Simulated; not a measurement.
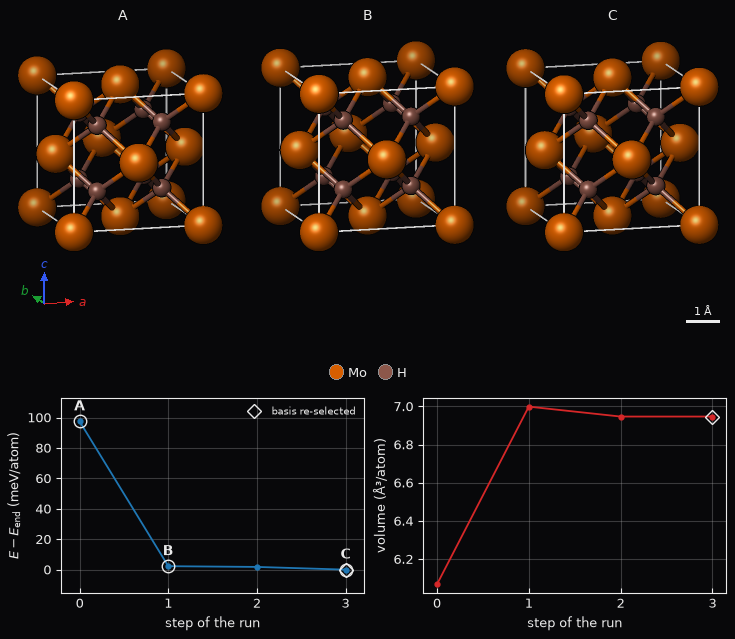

Frames of a relaxation of a crystal of MoH$_{2}$ (a generated structure, set up in Fm-3m) (coarse preliminary run), marked on the history of the run. A ball-and-stick model of the conventional cell (4 times the calculation's cell), seen slightly off an axis. Lengths and directions refer to the drawn axes.

Case: V → Mo on all its sites, cell and atoms relaxed.

Theory: DFT PBEsol, scalar-relativistic, plane waves, PAW.

Input file:
```yaml
crystal:
  lattice:
    - [0.0, 2.0878299491, 2.0878299491]
    - [2.0878299491, 0.0, 2.0878299491]
    - [2.0878299491, 2.0878299491, 0.0]
  atoms:
    - { symbol: Mo, position: [0.0, 0.0, 0.0] }
    - { symbol: H, position: [0.25, 0.25, 0.25] }
    - { symbol: H, position: [0.75, 0.75, 0.75] }
basis:
  ecutwfc: 420
kpoints:
  mp_grid: { grid: [8, 8, 8] }
hamiltonian:
  xc: pbesol
scf:
  occupations: { method: gaussian, width: 0.1 }
output:
  forces: true
  stress: true
  eigenvalues: true
relax:
  adjacent_minimum: "off"
  f_tol: 0.05
  max_steps: 60
  cell: { stress_tol: 0.5 }
```

Run as
```bash
dft run input.yaml --threads 1 --pin off --max-ram 2560MiB --backend cpu --events-out ev --progress --plain --runs-dir out
```

Describe the path.

Answer. The energy falls by 97.4 meV per atom in 2 accepted moves (3 points after the start). All forces vanish by symmetry, so only the cell relaxes. Pressure: 40.20 GPa at the start and −0.24 GPa at the end. The SCF was repeated once at an unchanged geometry on a basis and grid sized afresh for the cell, which shifted the energy by 1.8 meV per atom at most. No atom moves by more than 0.005 Å relative to the cell. Cell: a = b = c 4.176 → 4.368 Å (+4.6 %). Volume +14.5 %. Near-neighbour distances that change, for instance: Mo1–Mo1 2.953 → 3.089 Å, Mo1–H2 1.808 → 1.892 Å. The space group stays Fm-3m (No. 225). The run took 3.2 s on 1 thread of Arm Neoverse V1, on a shared host, peak memory 0.27 GiB. Energy changes below include the shifts from bases selected anew. From step 0 to 1: volume +15.3 %, energy −95.2 meV per atom. From step 1 to 3: volume −0.7 %, energy −2.3 meV per atom.
